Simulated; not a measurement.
# Field-gradient calculation of MnC₅₃ (charge −2) (part 3 of 3)

Continued. System: MnC₅₃ (defect cell, 54 atoms in the cell, total charge −2). Method: DFT, PBE, plane waves, PAW, spin-polarised; cutoff 120 eV, 3×3×3 k-mesh, Fermi–Dirac smearing of 0.01 eV, collinear spins. The structure derives from an entry of the Crystallography Open Database. Some settings of this run were made unusual or wrong on purpose.

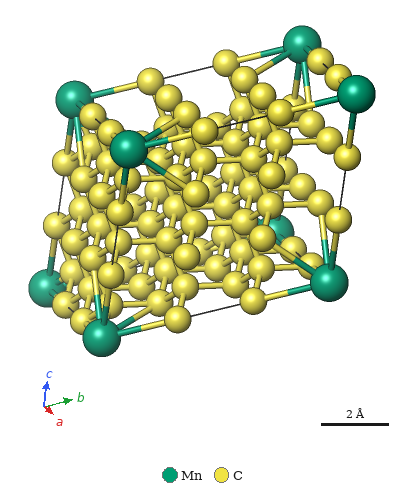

Fig. 1: The input geometry (ball-and-stick view of the cell of the calculation, seen slightly off an axis).

### Output, continued
```
  k-point 0 ↑: bands = ["-80.6317", "-44.6891", "-44.6891", "-44.6891", "-8.2995", "-5.3058", "-5.2244", "-5.2244", "-5.2244", "-5.1560", "-5.1560", "-5.1560", "-4.8366", "-4.1014", "-4.1014", "-3.9970", "-3.9970", "-3.9970", "-3.1713", "-0.8665", "-0.8665", "-0.8665", "-0.8103", "-0.8103", "-0.7507", "-0.7507", "-0.7507", "-0.5062", "-0.5062", "-0.5062", "0.8906", "2.6965", "2.6965", "2.6965", "2.7558", "2.7558", "2.8148", "2.8148", "2.8148", "3.0834",
      "3.0834", "3.0834", "4.1562", "4.8860", "4.8860", "4.8860", "4.9166", "5.0653", "5.0653", "5.0653", "5.5466", "5.7071", "5.7071", "5.7071", "5.7434", "5.7434", "5.7434", "5.8252", "5.8252", "5.8972", "6.2451", "6.2451", "6.2451", "6.6116", "6.6116", "7.1071", "7.1071", "7.1071", "9.5396", "9.5396", "9.5396", "9.7400", "9.7400", "9.7400", "9.7801", "9.7801", "9.7801", "10.0497", "10.0497", "10.0497",
      "10.4876", "10.4876", "10.6055", "10.6055", "10.6055", "10.6510", "10.6857", "10.6857", "10.6857", "10.8313", "12.1064", "12.1064", "12.1064", "13.1752", "13.1752", "13.1752", "13.7970", "13.7970", "14.2060", "14.2060", "14.2060", "14.2190", "14.2190", "14.3198", "14.3198", "14.3198", "14.4417", "14.4417", "14.4417", "16.4214", "16.4214", "17.1782", "17.1782", "17.1782", "18.9724", "18.9724", "18.9987", "18.9987", "18.9987", "19.0859",
      "20.6577", "20.6577", "20.6577", "20.8218", "20.8218", "20.8218", "20.9041", "20.9041", "20.9041", "21.0800", "21.0800", "21.0930", "21.4672", "21.4672", "21.4672", "21.8577", "21.8577", "21.8577", "21.9226", "22.0663", "22.0663", "22.0663", "22.2753", "22.2873", "22.2873", "22.3244", "22.3244", "22.3244", "23.1475", "23.1475", "23.1475", "23.6205", "23.6205", "23.6205", "23.6334", "23.6334", "23.7343", "23.7343", "23.7343", "23.9088",
      "23.9088", "23.9088", "24.9136", "25.0615", "25.0615", "25.6022", "25.6022", "25.6022", "27.3316", "29.5989", "29.5989"]
  k-point 1 ↑: bands = ["-80.2867", "-44.3101", "-44.3101", "-44.2296", "-7.9592", "-6.9137", "-5.5517", "-5.5517", "-5.5367", "-5.1521", "-5.1521", "-4.8575", "-4.2038", "-4.2038", "-3.9135", "-3.1423", "-2.6277", "-2.6277", "-2.4598", "-2.3861", "-2.3861", "-1.8792", "-0.7975", "-0.7975", "-0.7047", "-0.6311", "-0.6311", "-0.4634", "-0.4197", "-0.4197", "0.7972", "1.7582", "2.4215", "2.4215", "2.4831", "2.4874", "2.4874", "2.6452", "2.6452", "2.7370",
      "3.1295", "3.5999", "3.5999", "3.8210", "4.0723", "4.0723", "4.2332", "4.5799", "4.5799", "5.9502", "6.4481", "6.4481", "6.5056", "6.6279", "6.6279", "6.6501", "6.7039", "6.7039", "6.7898", "7.1457", "7.1457", "7.1582", "7.6858", "7.6858", "7.7910", "7.9625", "7.9625", "8.6290", "8.7864", "8.7864", "8.9080", "9.5653", "9.5677", "9.5677", "9.8017", "9.9055", "9.9055", "9.9797", "9.9797", "10.0408",
      "10.2020", "10.2878", "10.2878", "10.4023", "10.7690", "10.7690", "10.9574", "10.9738", "10.9738", "11.2922", "11.2922", "11.5797", "11.9460", "12.1510", "12.1510", "12.3851", "12.9123", "12.9123", "13.0568", "13.0568", "13.1075", "13.2224", "13.4891", "13.5794", "13.5794", "13.8050", "13.8050", "14.5793", "14.8890", "14.8890", "16.2759", "16.2759", "17.4293", "17.4293", "18.9898", "19.5926", "19.5926", "19.6923", "19.9365", "19.9365",
      "20.1848", "20.2074", "20.2074", "20.6562", "20.7923", "20.7923", "21.9548", "22.0258", "22.0323", "22.0323", "22.1494", "22.2441", "22.2441", "22.2532", "22.5275", "22.5573", "22.5573", "22.8552", "22.8658", "22.8658", "22.8862", "22.9030", "22.9030", "23.0412", "23.0412", "23.2536", "23.2536", "23.3964", "23.5564", "23.5564", "24.0443", "24.1109", "24.1109", "24.1743", "24.3818", "24.3818", "24.4753", "24.4753", "24.4767", "25.0148",
      "25.0148", "25.4079", "25.4079", "25.6107", "25.8040", "25.8040", "25.9135", "26.2520", "26.5995", "26.7614", "26.7614"]
  k-point 2 ↑: bands = ["-80.1879", "-44.2383", "-44.2383", "-44.0710", "-7.8441", "-6.5342", "-6.1971", "-6.1229", "-6.1229", "-5.6930", "-3.7131", "-3.7053", "-3.7053", "-3.6881", "-3.5817", "-3.4334", "-3.4334", "-2.9263", "-2.4703", "-2.3898", "-2.3898", "-2.1127", "-1.5214", "-1.4788", "-1.4788", "-1.0018", "-0.4714", "0.6640", "0.7402", "0.7402", "1.1303", "1.6598", "1.7374", "1.7374", "1.9141", "2.1101", "2.1650", "2.1650", "2.5946", "2.6275",
      "2.8635", "3.0149", "3.0149", "3.8415", "4.3759", "4.5263", "4.5263", "5.1840", "5.9225", "6.0099", "6.0099", "6.4588", "6.5211", "6.5678", "6.5678", "6.9803", "6.9894", "7.1156", "7.1156", "7.1848", "7.7369", "7.7889", "7.7889", "8.0712", "8.2370", "8.2592", "8.2592", "8.5409", "8.5677", "8.5677", "8.6451", "8.8356", "8.8356", "8.9095", "9.3882", "9.3882", "9.4006", "9.9791", "10.6106", "10.6858",
      "10.6858", "10.7687", "10.9283", "11.0054", "11.0054", "11.0297", "11.2707", "11.3022", "11.3121", "11.3121", "11.3595", "11.5525", "11.7057", "11.7057", "11.7928", "12.1927", "12.1927", "12.2578", "12.7493", "12.7493", "12.7820", "12.8747", "13.2280", "13.5932", "13.5932", "13.9714", "14.3534", "14.3534", "14.3877", "14.4438", "15.5259", "15.5259", "17.4159", "17.7536", "18.6604", "19.2518", "19.5998", "19.8615", "19.8615", "20.0308",
      "20.4689", "21.3377", "21.3594", "21.3594", "21.3955", "21.4613", "21.4613", "21.6617", "21.7819", "21.8419", "21.9898", "22.0488", "22.0488", "22.3234", "22.3234", "22.7068", "22.8765", "22.9317", "23.0119", "23.2069", "23.2069", "23.4662", "23.4662", "23.7163", "23.7446", "23.7446", "23.8211", "24.0199", "24.1988", "24.2978", "24.2978", "24.3465", "24.4630", "24.4630", "24.4702", "24.6680", "24.9114", "24.9114", "25.3131", "25.3539",
      "25.5092", "25.6020", "25.6020", "25.6225", "25.6513", "25.6513", "25.8104", "25.9143", "26.0044", "26.3248", "26.3248"]
  k-point 3 ↓: bands = ["-79.7413", "-43.7121", "-43.5325", "-43.5318", "-7.4129", "-7.0852", "-6.9148", "-5.9937", "-5.8314", "-4.4890", "-4.3049", "-4.2805", "-4.1825", "-3.9393", "-3.1858", "-3.0993", "-2.4578", "-2.3828", "-2.3271", "-2.2108", "-2.2002", "-1.9658", "-1.7119", "-1.6780", "-1.5856", "-0.9103", "-0.6710", "-0.2842", "0.1892", "0.5001", "0.9584", "1.1460", "1.4618", "1.6908", "2.3540", "2.4161", "2.4514", "2.4763", "2.6206", "2.8160",
      "2.9639", "3.4070", "3.6179", "3.7486", "3.7607", "4.3332", "4.6089", "5.0640", "5.5434", "5.6558", "5.7885", "6.3016", "6.7149", "6.7911", "7.3345", "7.6089", "7.6466", "7.7929", "7.8501", "7.8875", "8.1422", "8.2104", "8.2427", "8.4109", "8.4966", "8.6510", "8.7022", "8.7540", "8.9170", "9.0587", "9.1123", "9.1655", "9.3556", "9.3843", "9.4073", "9.4548", "9.5131", "9.5474", "9.6783", "9.8004",
      "9.9907", "10.0465", "10.2075", "10.2826", "10.3984", "10.4834", "10.6605", "10.9256", "11.2590", "11.2947", "11.3695", "11.5610", "11.8045", "11.8611", "12.0752", "12.3528", "12.5233", "12.5677", "12.8005", "12.8866", "13.1261", "13.1658", "13.1854", "13.5434", "13.7049", "13.7710", "13.8585", "14.0641", "14.5204", "14.8161", "14.9322", "16.1837", "17.8978", "18.6617", "19.0334", "19.5840", "19.8550", "20.8165", "20.8951", "21.0288",
      "21.1233", "21.1920", "21.2574", "21.4000", "21.6159", "21.6273", "21.7269", "21.8582", "21.9287", "22.3645", "22.4847", "22.6108", "22.6337", "22.7345", "22.8106", "23.0287", "23.3109", "23.3294", "23.4998", "23.5005", "23.5142", "23.5576", "23.6430", "23.6798", "24.1485", "24.2646", "24.2781", "24.3741", "24.3844", "24.3894", "24.4360", "24.5541", "24.8838", "24.9281", "24.9819", "25.2041", "25.2345", "25.3251", "25.3928", "25.4566",
      "25.5406", "25.8034", "25.9301", "25.9836", "26.0422", "26.1485", "26.1787", "26.2337", "26.3441", "26.5236", "26.5877"]
--- Löwdin populations: 54 sites ---
  site symbol       q [e]    m [muB]
     0     Mn     15.0960     0.0845
     1      C      4.0103     0.0066
     2      C      4.0103     0.0066
     3      C      4.0103     0.0066
     4      C      4.0087     0.0027
     5      C      4.0103     0.0066
     6      C      4.0103     0.0066
     7      C      4.0103     0.0066
     8      C      4.0057     0.0027
     9      C      4.0103     0.0066
    10      C      4.0087     0.0027
    11      C      4.0103     0.0066
    12      C      4.0087     0.0027
    13      C      4.0087     0.0027
    14      C      4.0073     0.0039
    15      C      4.0103     0.0066
    16      C      4.0073     0.0039
    17      C      4.0073     0.0039
    18      C      4.0103     0.0066
    19      C      4.0103     0.0066
    20      C      4.0057     0.0027
    21      C      4.0103     0.0066
    22      C      4.0073     0.0039
    23      C      4.0073     0.0039
    24      C      4.0057     0.0027
    25      C      4.0073     0.0039
    26      C      4.0057     0.0027
    27      C      4.0581     0.0177
    28      C      4.0178     0.0136
    29      C      4.0581     0.0177
    30      C      4.0178     0.0136
    31      C      4.0178     0.0136
    32      C      4.0069     0.0039
    33      C      4.0581     0.0177
    34      C      4.0069     0.0039
    35      C      4.0069     0.0039
    36      C      4.0178     0.0136
    37      C      4.0178     0.0136
    38      C      4.0069     0.0039
    39      C      4.0178     0.0136
    40      C      4.0088     0.0036
    41      C      4.0088     0.0036
    42      C      4.0069     0.0039
    43      C      4.0088     0.0036
    44      C      4.0069     0.0039
    45      C      4.0581     0.0177
    46      C      4.0069     0.0039
    47      C      4.0069     0.0039
    48      C      4.0069     0.0039
    49      C      4.0088     0.0036
    50      C      4.0069     0.0039
    51      C      4.0069     0.0039
    52      C      4.0069     0.0039
    53      C      4.0089     0.0051
  spilling = 0.005292 (of n_electrons = 229.000000)
```

### File populations.tsv
```
# site	symbol	l	j	q_up	q_dn
# orbitals = lowdin
# n_electrons = 229.000000
# spilling = 0.005292
0	Mn	0_3S	-	0.991719	0.991723
0	Mn	0_4S	-	0.173999	0.172642
0	Mn	1_3P	-	2.956523	2.955605
0	Mn	2_3D	-	3.468014	3.385771
1	C	0_2S	-	0.534669	0.532797
1	C	1_2P	-	1.473780	1.469086
2	C	0_2S	-	0.534669	0.532797
2	C	1_2P	-	1.473780	1.469086
3	C	0_2S	-	0.534669	0.532797
3	C	1_2P	-	1.473780	1.469086
4	C	0_2S	-	0.530260	0.529004
4	C	1_2P	-	1.475445	1.474033
5	C	0_2S	-	0.534669	0.532797
5	C	1_2P	-	1.473780	1.469086
6	C	0_2S	-	0.534669	0.532797
6	C	1_2P	-	1.473780	1.469086
7	C	0_2S	-	0.534669	0.532797
7	C	1_2P	-	1.473780	1.469086
8	C	0_2S	-	0.528987	0.528041
8	C	1_2P	-	1.475211	1.473483
9	C	0_2S	-	0.534669	0.532797
9	C	1_2P	-	1.473780	1.469086
10	C	0_2S	-	0.530260	0.529004
10	C	1_2P	-	1.475445	1.474033
11	C	0_2S	-	0.534669	0.532797
11	C	1_2P	-	1.473780	1.469086
12	C	0_2S	-	0.530260	0.529004
12	C	1_2P	-	1.475445	1.474033
13	C	0_2S	-	0.530260	0.529004
13	C	1_2P	-	1.475445	1.474033
14	C	0_2S	-	0.529965	0.528842
14	C	1_2P	-	1.475630	1.472866
15	C	0_2S	-	0.534669	0.532797
15	C	1_2P	-	1.473780	1.469086
16	C	0_2S	-	0.529965	0.528842
16	C	1_2P	-	1.475630	1.472866
17	C	0_2S	-	0.529965	0.528842
17	C	1_2P	-	1.475630	1.472866
18	C	0_2S	-	0.534669	0.532797
18	C	1_2P	-	1.473780	1.469086
19	C	0_2S	-	0.534669	0.532797
19	C	1_2P	-	1.473780	1.469086
20	C	0_2S	-	0.528987	0.528041
20	C	1_2P	-	1.475211	1.473483
21	C	0_2S	-	0.534669	0.532797
21	C	1_2P	-	1.473780	1.469086
22	C	0_2S	-	0.529965	0.528842
22	C	1_2P	-	1.475630	1.472866
23	C	0_2S	-	0.529965	0.528842
23	C	1_2P	-	1.475630	1.472866
24	C	0_2S	-	0.528987	0.528041
24	C	1_2P	-	1.475211	1.473483
25	C	0_2S	-	0.529965	0.528842
25	C	1_2P	-	1.475630	1.472866
26	C	0_2S	-	0.528987	0.528041
26	C	1_2P	-	1.475211	1.473483
27	C	0_2S	-	0.536758	0.534403
27	C	1_2P	-	1.501135	1.485837
28	C	0_2S	-	0.539338	0.533540
28	C	1_2P	-	1.476327	1.468556
29	C	0_2S	-	0.536758	0.534403
29	C	1_2P	-	1.501135	1.485837
30	C	0_2S	-	0.539338	0.533540
30	C	1_2P	-	1.476327	1.468556
31	C	0_2S	-	0.539338	0.533540
31	C	1_2P	-	1.476327	1.468556
32	C	0_2S	-	0.532189	0.530021
32	C	1_2P	-	1.473236	1.471482
33	C	0_2S	-	0.536758	0.534403
33	C	1_2P	-	1.501135	1.485837
34	C	0_2S	-	0.532189	0.530021
34	C	1_2P	-	1.473236	1.471482
35	C	0_2S	-	0.532189	0.530021
35	C	1_2P	-	1.473236	1.471482
36	C	0_2S	-	0.539338	0.533540
36	C	1_2P	-	1.476327	1.468556
37	C	0_2S	-	0.539338	0.533540
37	C	1_2P	-	1.476327	1.468556
38	C	0_2S	-	0.532189	0.530021
38	C	1_2P	-	1.473236	1.471482
39	C	0_2S	-	0.539338	0.533540
39	C	1_2P	-	1.476327	1.468556
40	C	0_2S	-	0.530405	0.528674
40	C	1_2P	-	1.475830	1.473938
41	C	0_2S	-	0.530405	0.528674
41	C	1_2P	-	1.475830	1.473938
42	C	0_2S	-	0.532189	0.530021
42	C	1_2P	-	1.473236	1.471482
43	C	0_2S	-	0.530405	0.528674
43	C	1_2P	-	1.475830	1.473938
44	C	0_2S	-	0.532189	0.530021
44	C	1_2P	-	1.473236	1.471482
45	C	0_2S	-	0.536758	0.534403
45	C	1_2P	-	1.501135	1.485837
46	C	0_2S	-	0.532189	0.530021
46	C	1_2P	-	1.473236	1.471482
47	C	0_2S	-	0.532189	0.530021
47	C	1_2P	-	1.473236	1.471482
48	C	0_2S	-	0.532189	0.530021
48	C	1_2P	-	1.473236	1.471482
49	C	0_2S	-	0.530405	0.528674
49	C	1_2P	-	1.475830	1.473938
50	C	0_2S	-	0.532189	0.530021
50	C	1_2P	-	1.473236	1.471482
51	C	0_2S	-	0.532189	0.530021
51	C	1_2P	-	1.473236	1.471482
52	C	0_2S	-	0.532189	0.530021
52	C	1_2P	-	1.473236	1.471482
53	C	0_2S	-	0.531786	0.529424
53	C	1_2P	-	1.475194	1.472491
```

Cost: the run behind this (54 atoms in its input) took 36 s of wall time on one thread of Arm Neoverse V2. Command: `dft run input.yaml --threads 1 --pin off --max-ram 3072MiB --backend cpu --events-out ev --progress --plain --runs-dir out`. The host was shared, so the time is rough. The program was a development build.
